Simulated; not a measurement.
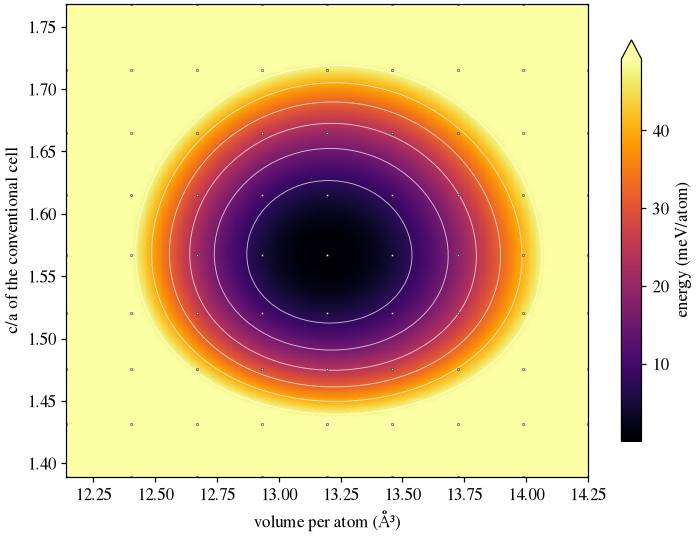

Ta₂N (P-3m1, No. 164; 3 atoms in the cell). The energy is mapped over volume and the cell's shape. Coordinates scanned: (1) volume per atom; (2) c/a of the conventional cell. Nothing is relaxed (fractional coordinates fixed). Grid: 9 × 9 points. Points are written as (first, second). All energies are given in meV/atom relative to the lowest grid point. Theory: DFT PBEsol, scalar-relativistic, plane waves, PAW. Settings: cutoff 520 eV, k-mesh 18×18×10 in the order of the run's cell vectors, gaussian smearing 0.15 eV, no spin polarisation.

Drawn: a smooth colour map with a few white contour lines, dots at the grid points, one colour for all values above the top of the scale. Between grid points the surface is interpolated.

**Where is the minimum, and how stiff is the well along each coordinate?**

The interpolated minimum is at volume per atom ≈ 13.195 Å³, c/a of the conventional cell ≈ 1.567. The curvatures there are about 0.43 eV/(Å³)² and 15 eV, with a cross term of about 0 eV/Å³ (per cell of 3 atoms). Round the minimum the two coordinates are nearly uncoupled.

PAW datasets: the set soft_1.

Time and hardware: the run behind this (3 atoms in its input) needed 7.1 min of wall time on 2 threads of Intel Xeon 6975P-C (Granite Rapids). Launch command: `dft run input.yaml --threads 2 --pin off --max-ram 4096MiB --backend cpu --events-out ev --progress --plain --runs-dir out`. The host was shared with other jobs. The program was a development build.
